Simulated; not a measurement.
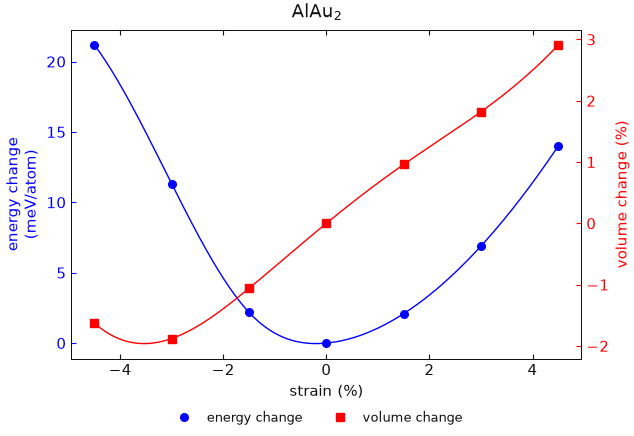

Plotted: energy change and volume change against strain for AlAu₂, space group I4/mmm (No. 139).

Cell as given: a = 3.369 Å, b = 3.369 Å, c = 8.906 Å, α = 90.00°, β = 90.00°, γ = 90.00°; 6 atoms.

Method: energy, stress and cell of a relaxed crystal along a series of strains, atoms and what the cell freedom names relaxed within the symmetry; plane waves with PAW datasets, Γ-centred k mesh; energies extrapolated to zero smearing. Level: PBE, no spin polarisation.

- wave cutoff: 420 eV
- k mesh: 10×10×4
- occupations: Gaussian
- smearing width: 0.1 eV
- strain kind: biaxial in the ab plane
- cell freedom: length and tilt of c free

Question: Is the given structure stable along this path?

Answer: Yes: the energy rises on both sides of the starting structure, which is therefore a minimum along this path.

Question: Read off the course of the volume change.

Answer: It goes from −1.63 % at strain −4.5 % to 2.91 % at 4.5 %, not monotonically, with a low of −1.88 % at −3.0 %.

Caveats: stress is not monotonic along the series.

Wall-clock times with 6 atoms in the input: PBE single point, 14 s; PBE cell relaxation (6 runs), 51 s to 1.7 min each. They ran on one thread (processor not recorded). The times give a sense of scale, and aren't a controlled comparison. The program was a development build.
